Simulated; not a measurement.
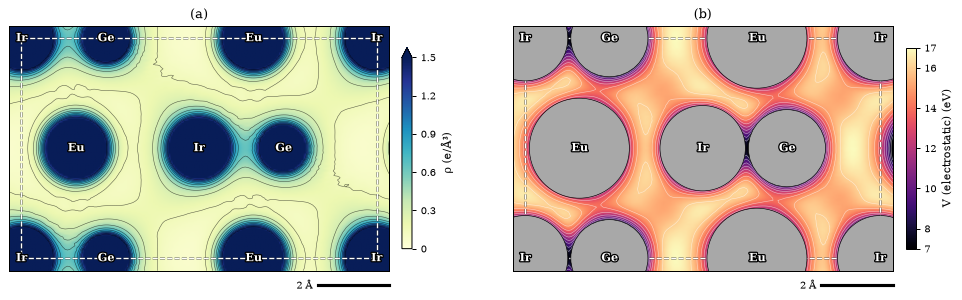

Figure. EuGe3Ir. (a) valence charge density (pseudo); (b) electrostatic potential energy of an electron on the (11̄0) plane of the conventional cell. Grey discs cover the atomic cores in the potential map.

Space group I4mm; a cell that goes back to a database of computed crystals (as listed there, or changed since), not necessarily the ambient phase; no Hubbard U on the f states and no spin–orbit coupling; spin-polarised.

All numbers below come from Kohn-Sham DFT of a periodic cell, PBEsol with D4, built-in PAW.

Core electrons are frozen (PAW), and the valence fields are smoothed inside the atomic spheres.

### Read the bonding off the picture.

The section cuts through Ir, Eu and Ge sites. Ge–Ir (2.36 Å): ρ at the midpoint is about 0.68 e/Å³. Eu–Ge (3.19 Å): ρ at the midpoint is about 0.15 e/Å³. Between the atoms the lowest density in this plane is 0.06 e/Å³. Outside the cores the potential energy rises away from the atoms and is highest about 1.9 Å from the nearest atoms; its zero is arbitrary.

The PBEsol+D4 cell relaxation behind this (5 atoms in its input) took 3.5 min on 2 threads of Intel Xeon Platinum 8175M (Skylake/Cascade Lake), with a peak memory of 0.83 GiB. The host was shared, and the program was a development build.
